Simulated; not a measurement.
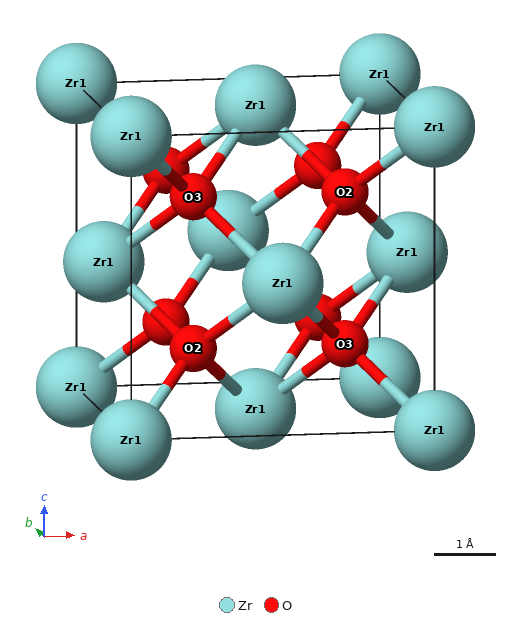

**Figure 1.** The input geometry (ball-and-stick view of the cell 4 times as large as that of the calculation, set on its symmetry axes, seen slightly off an axis; atoms are numbered from 1 in the order of the input). Near neighbours in the crystal (not all of them lie inside the picture): Zr has 8 O at 2.22 Å; O has 4 Zr at 2.22 Å.

**Geometry relaxation of ZrO2**

ZrO2 (Fm-3m, 3 atoms in the cell), set up with DFT, scan0x, plane waves, PAW.

The structure derives from an entry of the Crystallography Open Database.

### The input
```yaml
crystal:
  lattice:
    - [0.0, 2.5578981966, 2.5578981966]
    - [2.5578981966, 0.0, 2.5578981966]
    - [2.5578981966, 2.5578981966, 0.0]
  atoms:
    - { symbol: Zr, position: [0.0, 0.0, 0.0] }
    - { symbol: O, position: [0.25, 0.25, 0.25] }
    - { symbol: O, position: [0.75, 0.75, 0.75] }
basis:
  ecutwfc: 420
kpoints:
  mp_grid: { grid: [8, 8, 8] }
hamiltonian:
  xc: scan0x
scf:
  occupations: { method: fixed }
  max_iter: 80
output:
  forces: true
  eigenvalues: true
  stress: true
relax:
  adjacent_minimum: "off"
  f_tol: 0.001
  max_steps: 60
  cell: { stress_tol: 0.02, p_target: 5.0 }
```

Launch command:
```bash
dft run input.yaml --threads 1 --pin off --max-ram 3072MiB --backend cpu --events-out ev --progress --plain --runs-dir out
```

### What the program printed
```
Error: YAML parse error: error: line 15 column 7: hamiltonian.xc: unknown variant `scan0x`, expected one of `lda`, `lda-pw`, `pw92`, `pbe`, `pbesol`, `rpbe`, `revpbe`, `blyp`, `pbe0`, `revpbe0`, `b3lyp`, `b3lyp5`, `hse06`, `wpbeh`, `hiss`, `lc_wpbe`, `cam_b3lyp`, `hf`, `r2scan`, `r2scanh`, `r2scan0`, `r2scan50`
  --> <input>:15:7
   |
13 |   mp_grid: { grid: [8, 8, 8] }
14 | hamiltonian:
15 |   xc: scan0x
   |       ^ hamiltonian.xc: unknown variant `scan0x`, expected one of `lda`, `lda-pw`, `pw92`, `pbe`, `pbesol`, `rpbe`, `revpbe`, `blyp`, `pbe0`, `revpbe0`, `b3lyp`, `b3lyp5`, `hse06`, `wpbeh`, `hiss`, `lc_wpbe`, `cam_b3lyp`, `hf`, `r2scan`, `r2scanh`, `r2scan0`, `r2scan50`
16 | scf:
17 |   occupations: { method: fixed }
   |
```

### What the run reported

| quantity | value |
| --- | --- |
| outcome | refused by the program |
| space group (tolerance 0.01 Å) | Fm-3m (225) |
| hardware | 1 thread of Intel Xeon (Granite Rapids), 32 GiB of memory available, shared host |

### What went wrong

The input was spoiled on purpose: an unknown functional (`hamiltonian.xc`). The program refused the input: “YAML parse error: error: line 15 column 7: hamiltonian.xc: unknown variant `scan0x`, expected one of `lda`, `lda-pw`, `pw92`, `pbe`, `pbesol`, `rpbe`, `revpbe`, `blyp`, `pbe0`, `revpbe0`, `b3lyp`, `b3lyp5`, `hse06`, `wpbeh`, `hiss`, `lc_wpbe`, `cam_b3lyp`, `hf`, `r2scan`, `r2scanh`, `r2scan0`, `r2scan50` …”

Timing: the run behind this (3 atoms in its input) lasted 0.02 s of wall time on one thread of Intel Xeon 6975P-C (Granite Rapids). The machine was shared with other jobs. The program was a development build.
